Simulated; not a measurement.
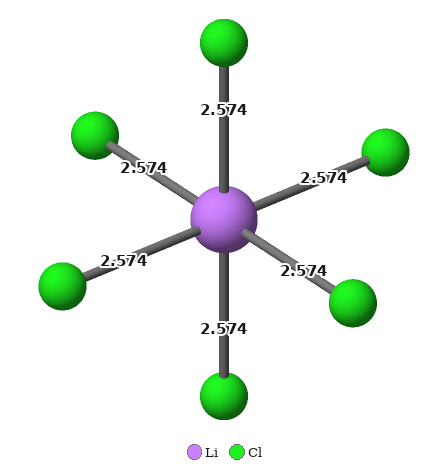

The surroundings of site Li1 (at 0.000, 0.000, 0.000) in LiCl in space group Fm-3m, with bond lengths in Å.

Origin of the cell: the geometry relaxed with DFT PBE, scalar-relativistic, plane waves, PAW.

```
CELL_PARAMETERS angstrom
5.14893 0.00000 0.00000
0.00000 5.14893 0.00000
0.00000 0.00000 5.14893
ATOMIC_POSITIONS crystal
Li 0.00000 0.00000 0.00000
Cl 0.50000 0.00000 0.00000
Li 0.00000 0.50000 0.50000
Cl 0.50000 0.50000 0.50000
Li 0.50000 0.00000 0.50000
Cl 0.00000 0.00000 0.50000
Li 0.50000 0.50000 0.00000
Cl 0.00000 0.50000 0.00000
```

Bond valence s = exp((R0 − d)/b), R0 fitted to published crystal structures with b = 0.37 Å; R0 in Å: Li+–Cl 1.904.

Calculate the bond-valence sum of Li1 from the bonds drawn.

6 × 0.164 = 0.98 v.u., against a formal valence of 1: a close match.

And over the whole structure?

| site | x, y, z | formal valence | bond-valence sum | difference |
| --- | --- | --- | --- | --- |
| Li1 | 0.000, 0.000, 0.000 | +1 | 0.99 | -0.01 |
| Cl1 | 0.500, 0.000, 0.000 | −1 | 0.99 | -0.01 |

These sums include all anions within 5 Å. The global instability index (root mean square of the differences over all atoms) is 0.01 v.u.: little strain. Cells relaxed with PBE tend to have slightly long bonds, which would lower such sums; a cell held at other lengths needn't follow.

Timing: the PBE cell relaxation behind this (2 atoms in its input) took 3 s on one thread of AMD EPYC 7R43 (Zen 3). The command was `dft run input.yaml --threads 1 --pin off --max-ram 2048MiB --backend cpu --events-out ev --progress --plain --runs-dir out`. The host was shared with other jobs. The program was a development build.
